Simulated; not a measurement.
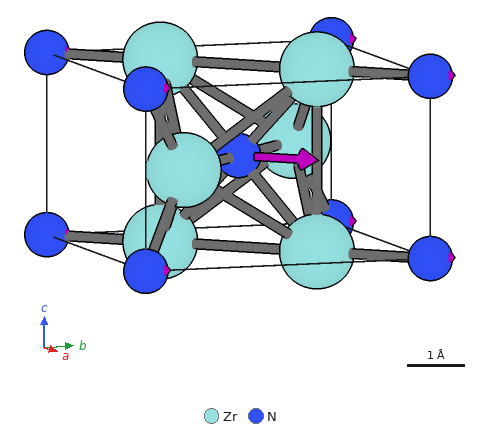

One vibrational mode of a crystal of Zr₂N at the zone centre. The purple arrows give the relative displacements of the atoms. The picture is a ball-and-stick view of the cell of the calculation, seen slightly off an axis.

All numbers below come from DFT LDA, scalar-relativistic, plane waves, PAW. Set-up: plane-wave cutoff 420 eV; k-point mesh 8 × 8 × 12; occupations fermi dirac; smearing width 0.15 eV; no spin polarisation.

The frequencies depend somewhat on the k-mesh and the smearing.

Question: What mode is this, and where does it lie in the spectrum?

Answer: This is the E_u mode (doubly degenerate; one member of the set is drawn) at 473 cm⁻¹, optical level 8 of 11, counted from below, infrared-active by symmetry. The kinetic energy is shared as N 95 %, Zr 5 %. In this calculation the crystal has no gap, so free carriers would screen its infrared response.

A run of the LDA phonon calculation behind this took 3.5 min (wall time) on 2 threads of Arm Neoverse V1, with a peak memory of 2.9 GiB. The host was shared, and the program was a development build.
